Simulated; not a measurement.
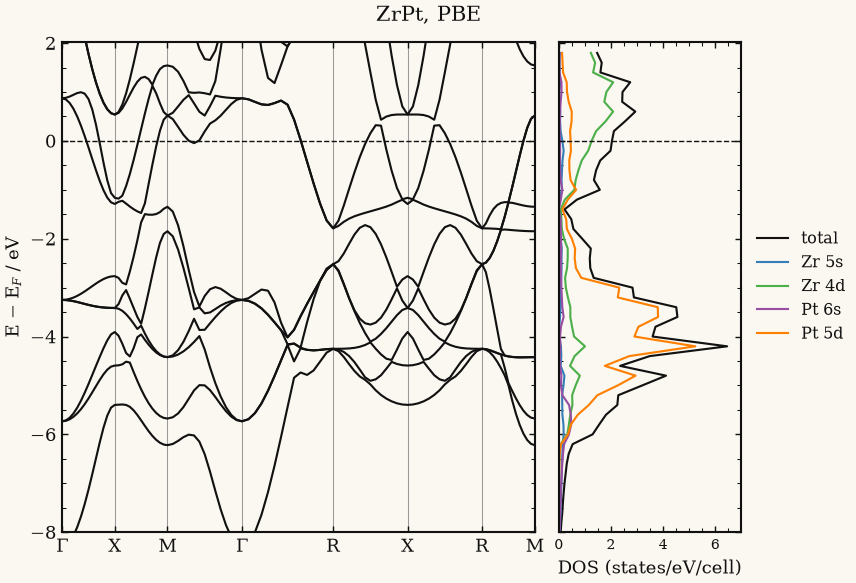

Band structure and density of states. Energies are counted from the Fermi level. The path runs straight from each named point to the next. The partial curves are projected on Löwdin-orthogonalised atomic shells.

Q: Which Bravais lattice do the labels of the path belong to?

A: A simple cubic lattice: the path Γ–X–M–Γ–R–X–R–M runs through the special points of its Brillouin zone.

Structure: ZrPt, space group Pm-3m, 2 atoms in the cell.

Computed with an electronic-structure code: DFT, PBE, PAW with the program's default frozen-core files, scalar-relativistic, no spin polarisation, 11×11×11 k mesh, 420 eV cutoff.

Q: Metal, semiconductor or insulator?

A: A metal: 2 bands cross the Fermi level along this path.

Q: What carries the states at the Fermi level?

A: By projected weight, the states within 0.3 eV of the Fermi level are Zr 4d (65 %) and Pt 5d (25 %).

Q: Where is the tallest peak in the window, and which states make it?

A: The tallest peak in the window is at −4.2 eV; by projected weight it is Pt 5d (80 %) and Zr 4d (15 %).

The cell is at 7 GPa in this functional. Spin-orbit coupling is left out, which matters for Pt.

Time and hardware: the run behind this (2 atoms in its input) needed 27 s of wall time on one thread of Intel Xeon Platinum 8175M (Skylake/Cascade Lake), with a peak memory of 0.5 GiB. The host was shared with other jobs. The program was a development build.
